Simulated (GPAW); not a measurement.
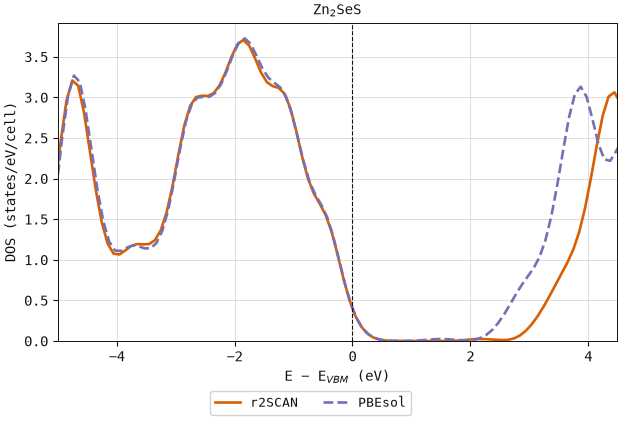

Total densities of states of Zn$_{2}$SeS, space group P-4m2, 4 atoms in the cell (a = 3.909 Å, c = 5.522 Å (tetragonal axes)), by two methods on the same cell. The DOS curves are built from the levels of the k mesh with Gaussians 0.55 eV wide, which also blur the band edges; ripples of that width can come from the mesh. Each is counted from its own valence-band top.

Question: What changes from one method to the other?

Answer: r2SCAN gives a gap of 2.17 eV and PBEsol gives a gap of 1.49 eV.

Settings. r2SCAN: GPAW PAW data sets (gpaw-data 1.2.1), no spin polarisation, no spin-orbit coupling, 6×6×4 k mesh, 600 eV cutoff, Fermi-Dirac smearing of 0.05 eV (GPAW). PBEsol: PAW data sets generated in the run's folder for this functional, no spin polarisation, no spin-orbit coupling, 6×6×4 k mesh, 600 eV cutoff, Fermi-Dirac smearing of 0.05 eV (GPAW).

Gaps are the smallest over all k points computed. Spin-orbit coupling is left out, which matters for Se. LDA, GGA and most meta-GGA functionals understate gaps. The cell comes from a database of computed structures, and whether it is the stable form of this composition wasn't checked. r2SCAN: the PAW data sets were made with another functional.

Wall time of the runs with 4 atoms in the input: PBEsol band structure, 3.9 min on one thread of Intel Xeon Platinum 8259CL (Skylake/Cascade Lake); r2SCAN band structure, 8.1 min on one thread of Arm Neoverse V2. This isn't a like-for-like benchmark. The hosts were shared, so the times are rough.
